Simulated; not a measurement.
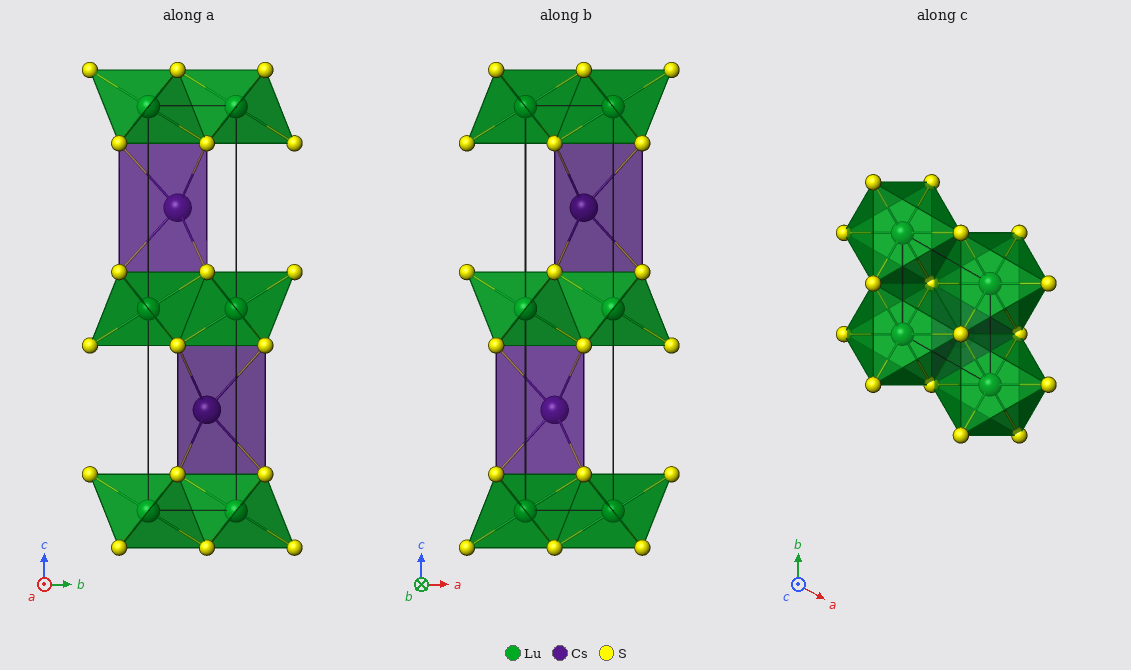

The image is a polyhedral drawing of a crystal, viewed along the a axis, along the b axis and along the c axis. The lines enclose the unit cell; boundary atoms appear with their images. Some neighbours outside the box are added.

Cell parameters: a = 3.951 Å, b = 3.951 Å, c = 15.780 Å, α = 90.00°, β = 90.00°, γ = 120.00°.

The composition is CsLuS$_{2}$.

Question: What is Lu bonded to?

Answer: Six S in an octahedral arrangement at about 2.7 Å.

Question: How far does the bonding extend?

Answer: With all bonds counted the structure is a three-dimensional framework. Leaving out the bonds to Cs, what remains is LuS2 layers parallel to (001).

Question: Describe the polyhedral units and how they are joined.

Answer: The polyhedra are CsS6 trigonal prisms and LuS6 octahedra; they share corners and edges.

The structure comes from a structure listed in the Materials Project. The final geometry of a relaxation with the program, DFT, PBEsol, plane waves, PAW is shown.

The PBEsol relaxation behind this (8 atoms in its input) took 78 s on 4 threads of Arm Neoverse V2, with a peak memory of 0.79 GiB. The command was `dft run input.yaml --threads 4 --pin off --max-ram 4608MiB --backend cpu --events-out ev --progress --plain --runs-dir out`. The host was shared with other jobs. The program was a development build.
